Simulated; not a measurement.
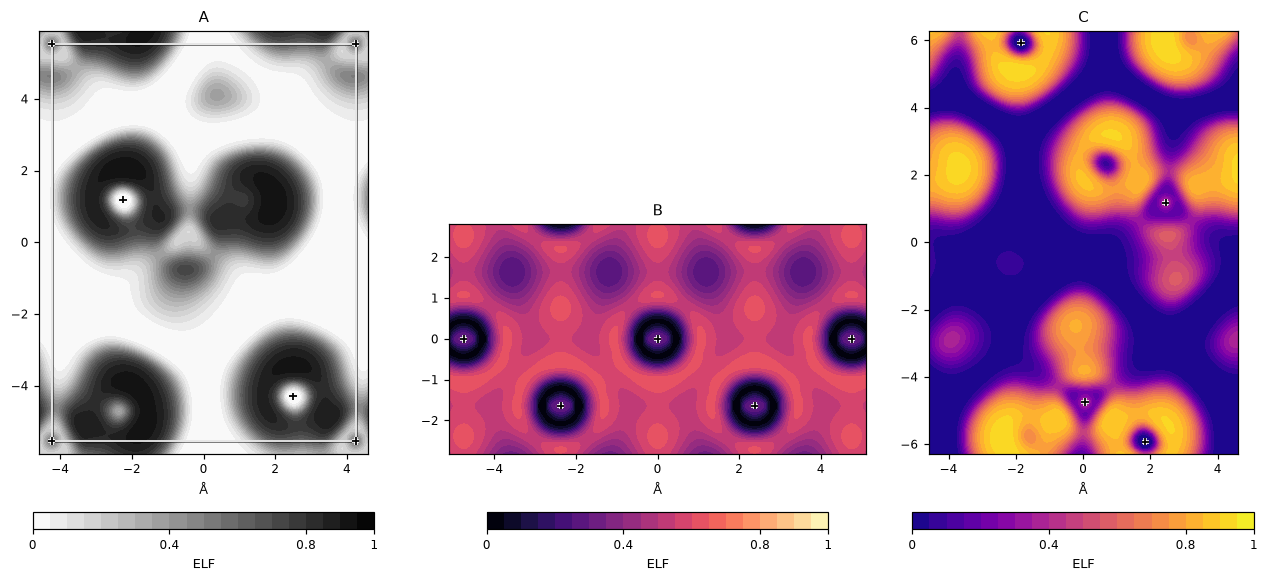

The electron localisation function of 3 systems, each on a plane through atoms (crosses mark nuclei in the plane).

The calculation used DFT PBE, scalar-relativistic, plane waves, PAW.

System 1: SiS$_{2}$, the (111) plane of the conventional cell. Space group Ibam; a cell that goes back to a database of computed crystals (as listed there, or changed since), not necessarily the ambient phase.

```xyz
12
Lattice="6.3694 0.0000 0.0000 0.0000 11.0876 0.0000 0.0000 0.0000 5.5927" Properties=species:S:1:pos:R:3 pbc="T T T"
Si    0.0000    0.0000    4.1945
Si    3.1847    5.5438    1.3982
Si    0.0000    0.0000    1.3982
Si    3.1847    5.5438    4.1945
S     2.0290    4.3910    2.7963
S     5.2137    9.9348    0.0000
S     1.1557    1.1528    0.0000
S     4.3404    6.6966    2.7963
S     2.0290    6.6966    0.0000
S     5.2137    1.1528    2.7963
S     4.3404    4.3910    0.0000
S     1.1557    9.9348    2.7963
```

System 2: Al, the (110) plane of the conventional cell. Space group P6₃/mmc; a cell that goes back to a database of computed crystals (as listed there, or changed since), not necessarily the ambient phase.

```yaml
crystal:
  lattice:
    - [2.84015, 0.00000, 0.00000]
    - [-1.42008, 2.45965, 0.00000]
    - [0.00000, 0.00000, 4.75436]
  atoms:
    - { symbol: Al, position: [0.66667, 0.33333, 0.75000] }
    - { symbol: Al, position: [0.33333, 0.66667, 0.25000] }
```

System 3: Si$_{8}$HS$_{16}$ (cell charge −1, with a compensating background) (cell with a defect), the (100) plane of the calculation cell. 

```yaml
crystal:
  lattice:
    - [-6.36941, 0.00000, 5.59267]
    - [6.36941, 0.00000, 5.59267]
    - [0.00000, 11.08759, 0.00000]
  atoms:
    - { symbol: Si, position: [0.44273, 0.32149, 0.00518] }
    - { symbol: Si, position: [0.88308, 0.37121, 0.50716] }
    - { symbol: Si, position: [0.84276, 0.92148, 0.00465] }
    - { symbol: Si, position: [0.38315, 0.87034, 0.50239] }
    - { symbol: Si, position: [0.12319, 0.13808, 0.00270] }
    - { symbol: Si, position: [0.63205, 0.12178, 0.50503] }
    - { symbol: Si, position: [0.62553, 0.64140, 0.00683] }
    - { symbol: Si, position: [0.13417, 0.61971, 0.50448] }
    - { symbol: S, position: [0.09869, 0.40197, 0.40311] }
    - { symbol: S, position: [0.61739, 0.47653, 0.86782] }
    - { symbol: S, position: [0.60108, 0.90592, 0.40105] }
    - { symbol: S, position: [0.05032, 0.92825, 0.89288] }
    - { symbol: S, position: [0.88844, 0.15575, 0.07833] }
    - { symbol: S, position: [0.41367, 0.08701, 0.60534] }
    - { symbol: S, position: [0.45417, 0.52209, 0.12900] }
    - { symbol: S, position: [0.91939, 0.58788, 0.60974] }
    - { symbol: S, position: [0.84564, 0.15590, 0.61161] }
    - { symbol: S, position: [0.28766, 0.14667, 0.14207] }
    - { symbol: S, position: [0.34966, 0.65658, 0.60852] }
    - { symbol: S, position: [0.83498, 0.71445, 0.11703] }
    - { symbol: S, position: [0.24301, 0.30898, 0.88054] }
    - { symbol: S, position: [0.66826, 0.33792, 0.40202] }
    - { symbol: S, position: [0.60868, 0.87608, 0.93044] }
    - { symbol: S, position: [0.16914, 0.83232, 0.39675] }
    - { symbol: H, position: [0.55969, 0.20561, 0.00563] }
```

Question: Match each panel to its system.

Answer: Panel A is system 3, Si$_{8}$HS$_{16}$: the plane holds Si and S. Si–S (2.15 Å): the ELF peaks at about 0.90 between the atoms, as expected for a covalent bond. Panel B is system 2, Al: the plane holds Al. Al–Al (2.89 Å): the ELF peaks at about 0.60 between the atoms. Panel C is system 1, SiS$_{2}$: the plane holds Si and S. Si–S (2.15 Å): the ELF peaks at about 0.90 between the atoms: a shared electron pair.

Wall time of the runs: PBE cell relaxation (2 runs, 2 to 6 atoms), 5.3 to 42 s each on 2 to 4 threads; PBE relaxation (25 atoms), 4 min on 4 threads. They ran on various Arm Neoverse and Intel Xeon processors. Launch command of the longest: `dft run input.yaml --threads 4 --pin off --max-ram 8192MiB --backend cpu --events-out ev --progress --plain --runs-dir out`. Each time covers all that its run computed. The hosts were shared, and the program was a development build.
